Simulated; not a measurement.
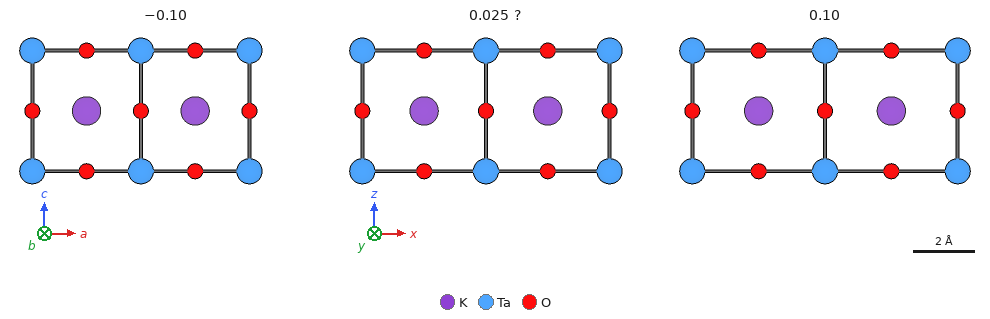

Energy scan for crystalline KTaO₃ (Pm-3m), in which the cell is strained along x alone, with the atoms kept at their fractional coordinates. x, y and z are the Cartesian axes of the input. A ball-and-stick model of the cell of the calculation, repeated 2 × 1 × 1 with one cell outlined, seen along the b axis.

Level of theory: DFT PBEsol, scalar-relativistic, plane waves, PAW. Set-up: plane-wave cutoff 420 eV; k-point mesh 8 × 8 × 8; occupations gaussian; smearing width 0.05 eV; no spin polarisation. Energies (free energies at the smearing named) are counted from the cell as listed in its source, which wasn't relaxed.

```tsv
strain	E − E(ref) (meV/atom)
−0.100	255.0
−0.050	51.6
0.000	0.0
0.025	?
0.075	79.7
0.100	129.5
```

Q: One row is withheld. What is its energy?

A: A straight line between the two neighbours gives 26.6 meV/atom. A cubic through the four nearest rows (−0.050, 0.000, 0.075, 0.100) gives, with Lagrange weights, (−0.1000)(51.6) + (0.7500)(0.0) + (0.6000)(79.7) + (−0.2500)(129.5) = 10.3 meV/atom. The calculation gives 11.1 meV/atom, so the cubic is 0.8 meV/atom too low and the straight line 15.5 meV/atom too high, as the curve bends upwards here.

The whole profile:

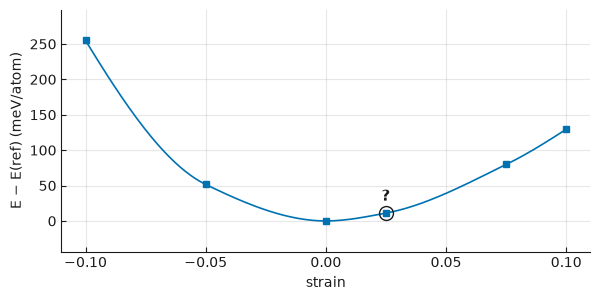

Timing: 6 of the runs behind this (PBEsol single point; inputs of 5 atoms) took 4.9 to 13 s of wall time each (median 8.2 s), on one thread (processor not recorded). The program was a development build.
